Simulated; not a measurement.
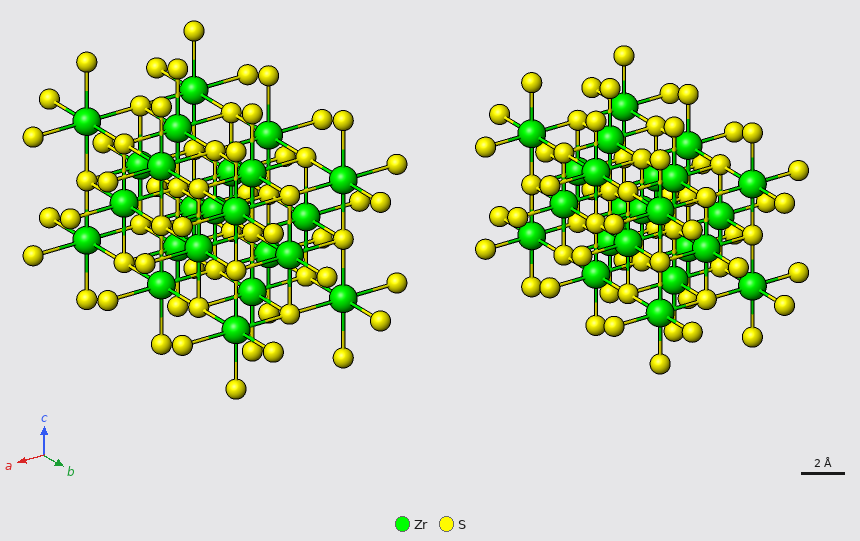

Two geometries of a crystal of ZrS (set up in Fm-3m) (coarse preliminary run), drawn at one scale. One is the start of a relaxation, the other its converged end. The picture is a ball-and-stick view of the conventional cell (4 times the calculation's cell), repeated 1 × 2 × 1 with one cell outlined, seen from a free direction. Lengths and directions refer to the drawn axes.

Theory: DFT LDA, scalar-relativistic, plane waves, PAW. (plane-wave cutoff 360 eV; k-point mesh 1 × 1 × 1; occupations gaussian; smearing width 0.1 eV; collinear spin; cell relaxed at fixed shape; force threshold 0.007 eV/Å; at most 30 steps)

Which one is relaxed?

Answer. The left one is the relaxed one. Case: input drawn at random. The atoms keep their places relative to the cell (all moves are under 0.005 Å). The drawn cell changes as follows: a = b = c 5.250 → 6.101 Å (+16.2 %); the volume changes by +57.0 %. Among the contacts that change: S–Zr 2.625 → 3.051 Å. The space group stays Fm-3m (No. 225). Over 7 accepted moves (9 points after the start) the energy falls by 950 meV per atom. All forces vanish by symmetry, so only the cell relaxes. Pressure: 43.63 GPa at the start and −0.01 GPa at the end. The SCF was repeated twice at an unchanged geometry on a basis and grid sized afresh for the cell, which shifted the energy by 62.7 meV per atom at most. The run took roughly 12 core-seconds on a shared host.

Limits of the set-up: the k-point mesh may be coarse for a cell with partly filled bands; the cutoff lies below the recommended one.
